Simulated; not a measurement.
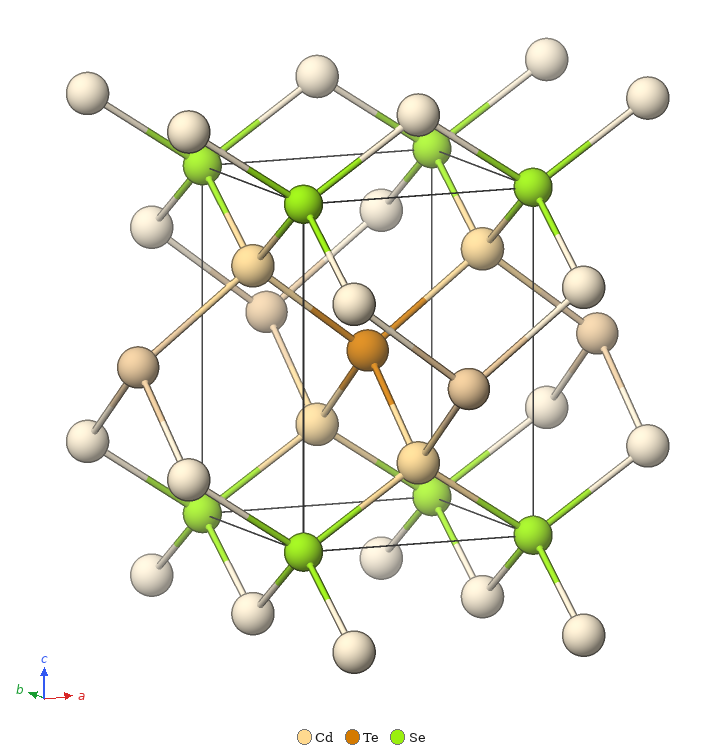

The image is a ball-and-stick drawing of a crystal, viewed slightly off an axis. One conventional unit cell is framed, with atoms on its boundary repeated. Bonds that leave the box are completed with the atoms at their other ends, in fainter colours.

Cd2TeSe, space group P-4m2 (No. 115), a = 4.496 Å, b = 4.496 Å, c = 6.324 Å, α = 90.00°, β = 90.00°, γ = 90.00°. The starting point was a structure listed in the Materials Project. Earlier steps of the study may have refined or changed the cell and positions. A calculation with the program used it as input.

This one geometry was computed with an electronic-structure code (DFT, plane waves, PAW) at six levels of theory: HSE06, PBE, PBE with spin-orbit coupling, PBE0, r2SCAN and LDA. It was relaxed beforehand with r2SCAN.

Which level gives the highest pressure at this volume, and what does that say about its equilibrium volume?

Highest: PBE (1.2 GPa) and PBE with spin-orbit coupling (1.2 GPa), which points to the largest equilibrium volume. Lowest, with the smallest volume: LDA (-2.9 GPa). Levels within 0.5 GPa of each other can't be told apart.

How does the band gap change with the level of theory?

LDA: a gap of 0.20 eV, direct; PBE with spin-orbit coupling: a gap of 0.24 eV, direct; PBE: a gap of 0.46 eV, direct; r2SCAN: a gap of 0.92 eV, direct; HSE06: a gap of 1.32 eV, direct; PBE0: a gap of 1.93 eV, direct.

Collect the results in a table.

| level | cutoff (eV) | k-mesh of the run's cell | gap (eV) | pressure (GPa) |
| --- | --- | --- | --- | --- |
| HSE06 | 420 | 4×4×4 | 1.32 | 0.2 |
| PBE | 420 | 6×6×4 | 0.46 | 1.2 |
| PBE with spin-orbit coupling | 420 | 6×6×4 | 0.24 | 1.2 |
| PBE0 | 420 | 4×4×4 | 1.93 | 0.1 |
| r2SCAN | 500 | 6×6×4 | 0.92 | 0.0 |
| LDA | 420 | 6×6×4 | 0.20 | -2.9 |

Gaps are taken on the k-mesh, the band path or extra points of each run.

Time and hardware: 6 timed runs behind this (inputs of 4 atoms) needed 9.1 s to 3 min of wall time each (median 44 s), on 2 threads of Arm Neoverse V1. For example: LDA single point, 9.1 s; PBE band structure, 19 s; r2SCAN single point, 24 s; PBE0 single point, 2.9 min; HSE06 single point, 3 min. Launch command: `dft run input.yaml --threads 2 --pin off --max-ram 2211MiB --backend cpu --events-out ev --progress --plain --runs-dir out`. The times give a sense of scale, and aren't a controlled comparison. The hosts were shared with other jobs. The program was a development build.
